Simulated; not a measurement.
# ZrCl₃: what the fields show

```xyz
8
Lattice="6.3538 0.0000 0.0000 -3.1769 5.5026 0.0000 0.0000 0.0000 6.0166" Properties=species:S:1:pos:R:3 pbc="T T T"
Zr    0.0000    0.0000    3.0083
Zr    0.0000    0.0000    0.0000
Cl    4.3003    0.0000    4.5124
Cl    2.1502    3.7242    1.5041
Cl    2.0535    0.0000    1.5041
Cl    1.0267    1.7784    4.5124
Cl   -2.1502    3.7242    4.5124
Cl   -1.0267    1.7784    1.5041
```

Space group P6₃/mcm; a cell that goes back to a database of computed crystals (as listed there, or changed since), not necessarily the ambient phase.

The calculation used DFT PBE+D3(BJ), scalar-relativistic, plane waves, PAW.

Core electrons are frozen (PAW), and the valence fields are smoothed inside the atomic spheres.

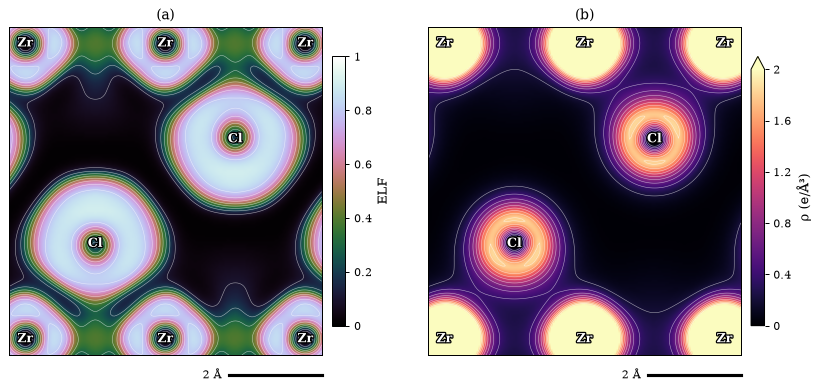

Figure 1. (a) electron localisation function; (b) valence pseudo-density on the (11̄0) plane of the conventional cell.

**What does the map show?**

The section cuts through Zr and Cl sites. Zr–Cl (2.55 Å): ρ is about 0.4 e/Å³ halfway; the ELF peaks at about 0.85 in the valence shell of Cl, 0.8 Å from its nucleus, and is about 0.25 at the midpoint: no localised pair shows between them. Zr–Zr (3.01 Å): ρ is about 0.28 e/Å³ halfway; the ELF is about 0.40 at the midpoint. Between the atoms the lowest density in this plane is 0.02 e/Å³. The features right at Zr lie inside the PAW spheres, where the map follows smoothed inner orbitals and isn't to be read closely.

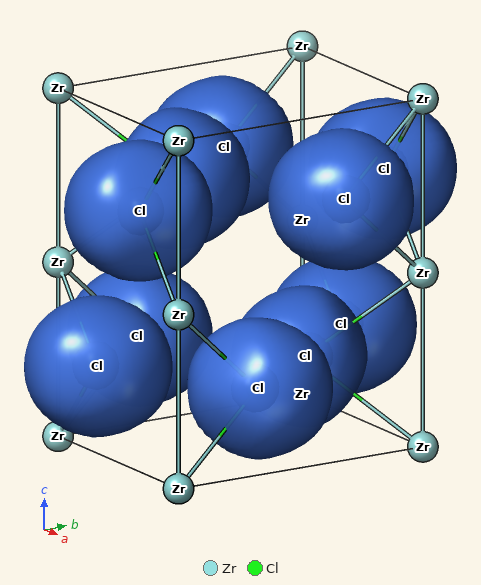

Figure 2. Isosurface of the ELF at 0.7 (blue), seen slightly off an axis. Core shells and regions of very low density are left out. Sticks mark near contacts.

**Identify the bonds, lone pairs and shells in this picture.**

The ELF exceeds this value in six regions wrapped around Cl (the valence shell of each), counted in one cell of 8 atoms. Any copies at cell faces, edges or corners count once.

**Does the calculation make it a metal, or give it a gap?**

It is gapless in this calculation (a metal or semimetal).

Cost: the PBE+D3(BJ) cell relaxation behind this (8 atoms in its input) took 35 s on 2 threads of Arm Neoverse V2, with a peak memory of 0.61 GiB. Launch command: `dft run input.yaml --threads 2 --pin off --max-ram 5120MiB --backend cpu --events-out ev --progress --plain --runs-dir out`. The host was shared, and the program was a development build.
